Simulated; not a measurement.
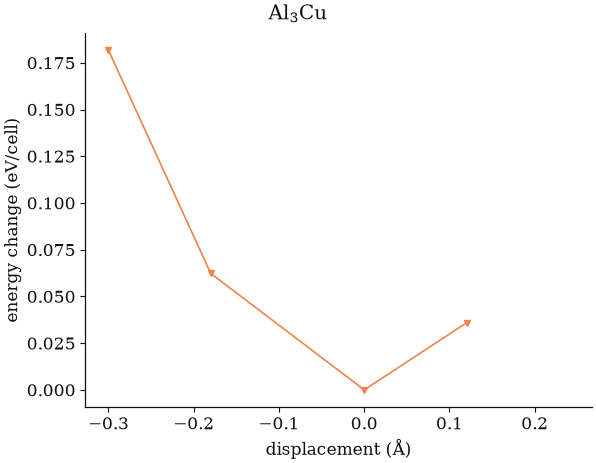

The figure shows the energy change against displacement for Al₃Cu, space group P4/mmm (No. 123).

Structure:
```xyz
4
Lattice="2.7738 0.0000 0.0000 0.0000 2.7738 0.0000 0.0000 0.0000 7.5919" Properties=species:S:1:pos:R:3 pbc="T T T"
Al    0.0000    0.0000    3.7959
Al    1.3869    1.3869    1.6903
Al    1.3869    1.3869    5.9016
Cu    0.0000    0.0000    0.0000
```

Method: one atom of a crystal moved along a line, all else fixed, by plane-wave density functional theory with PAW datasets, free energies less that of the undisturbed cell; scalar-relativistic. Level: r2SCAN, no spin polarisation.

- wave cutoff: 500 eV
- k mesh: 18×18×6
- occupations: Gaussian
- smearing width: 0.15 eV
- k shift: (0, 0, 0) (mesh steps)
- start: relaxed
- moved atom: 2
- direction: (−0.5356, −0.5356, −0.6528) (Cartesian unit vector)

The point at displacement 0.24 Å is left out of the plot. What does the calculation give there?

| displacement (Å) | energy change (eV/cell) |
| --- | --- |
| 0.24 | 0.1475 |

Run times: 5 of the runs behind this (r2SCAN single point; inputs of 4 atoms) needed 34 to 49 s of wall time each (median 36 s), on 1 to 2 threads of AMD EPYC 9R45 (Zen 5) or Intel Xeon at 2.5 GHz (Skylake/Cascade Lake). The hosts were shared with other jobs. The program was a development build.
